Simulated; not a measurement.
System: MnSe, space group Fm-3m (No. 225).

Starting cell:
```yaml
crystal:
  lattice:
    - [0.00000, 2.72400, 2.72400]
    - [2.72400, 0.00000, 2.72400]
    - [2.72400, 2.72400, 0.00000]
  atoms:
    - { symbol: Mn, position: [0.00000, 0.00000, 0.00000] }
    - { symbol: Se, position: [0.50000, 0.50000, 0.50000] }
```

Computed with an electronic-structure code: several magnetic starts of one crystal ranked at fixed atoms, signs over the magnetic atoms (u up, d down), a propagation vector with a half doubling the cell with reversed moments; plane-wave DFT of a periodic cell. Level: r2SCAN.

cell charge 0 e; exact exchange fraction 0; dispersion correction none; potentials PAW default; wave cutoff 500 eV; k mesh 14x14x14; occupation rule Gaussian; occupation width 0.1 eV.

The k mesh is that of the cell as given; doubled cells use half as many points along the doubled vectors; key: 1 = non-magnetic; 2 = ferromagnetic; 3 = antiferromagnetic doubled q=(0 0 1/2).

What does the calculation give for the energy above the lowest of each magnetic start?

Among these starts the lowest is no. 3; the next, no. 2, is 47 meV/atom higher.

| magnetic start | energy above the lowest (meV/atom) | largest site moment (μB) | final order |
| --- | --- | --- | --- |
| no. 1 | 1852 | 0.000 | non-magnetic |
| no. 2 | 47 | 4.520 | ferromagnetic |
| no. 3 | 0 | 4.387 | antiferromagnetic |

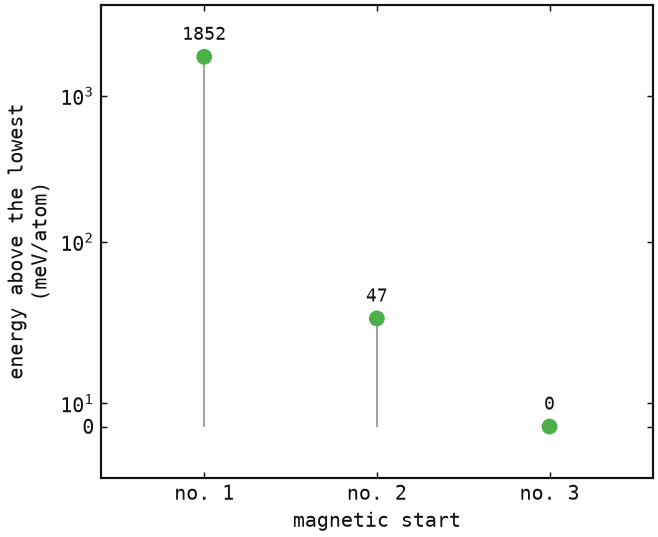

The energy axis is linear near zero and logarithmic beyond.

Keep in mind: not tested for a lower state; the state may not be the lowest.

Timing: 3 timed runs behind this (r2SCAN single point; inputs of 2 to 4 atoms) took 13 s to 1.7 min of wall time each, on one thread of Arm Neoverse V1. Launch command: `dft run input.yaml --threads 1 --pin off --max-ram 2560MiB --backend cpu --events-out ev --progress --plain --runs-dir out`. The hosts were shared, and the program was a development build.
